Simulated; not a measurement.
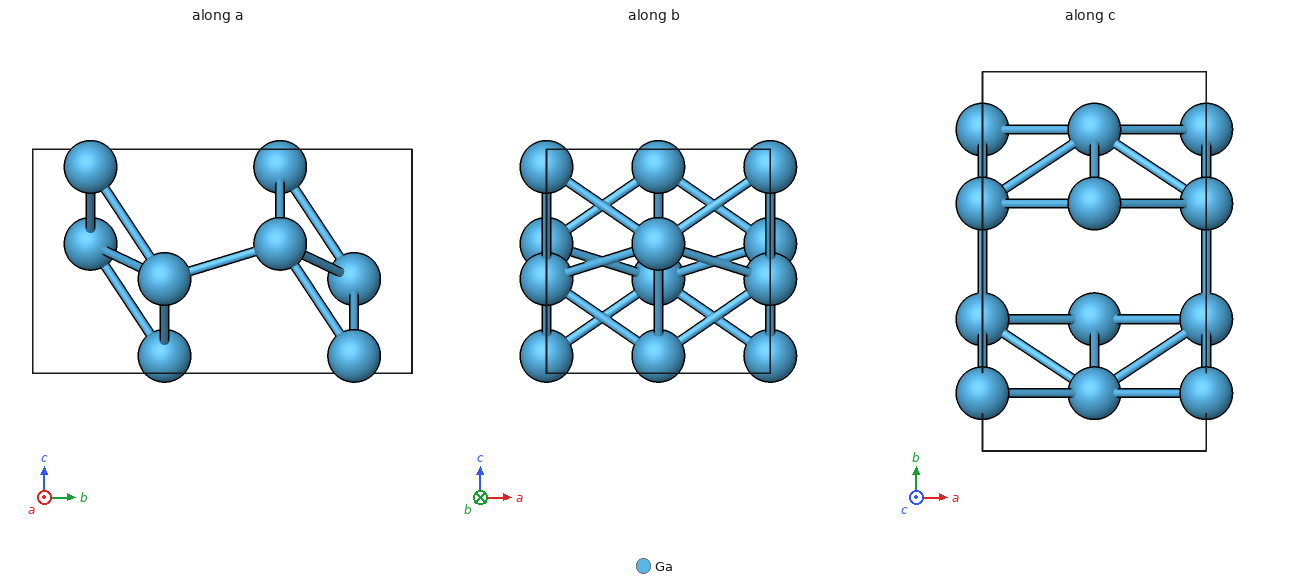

Structure drawing (ball-and-stick), viewed along the a axis, along the b axis and along the c axis. The parallelepiped is the conventional unit cell.

Cell constants: a = 4.450 Å, b = 7.541 Å, c = 4.456 Å, α = 90.00°, β = 90.00°, γ = 90.00°.

A stick is drawn for Ga–Ga up to 2.76 Å (cut-off distances).

> Give the number of atoms in the outlined cell.

8 (gallium), counting shared atoms by their share.

> State the lattice type.

Base-centred orthorhombic.

> What space-group symmetry does the structure have?

Cmce (No. 64), with Ga on 8f.

The starting point was a structure as deposited in the Crystallography Open Database. The cell was then strained or its atoms displaced on purpose. A calculation with the program used it as input.

At this level of theory the cell isn't at rest (compressed, at 5 GPa), so its distances can differ from those at equilibrium, the more so the softer the solid.

Cost: the run behind this (4 atoms in its input) needed 22 s of wall time on one thread of Arm Neoverse V2, with a peak memory of 0.5 GiB. The host was shared with other jobs. The program was a development build.
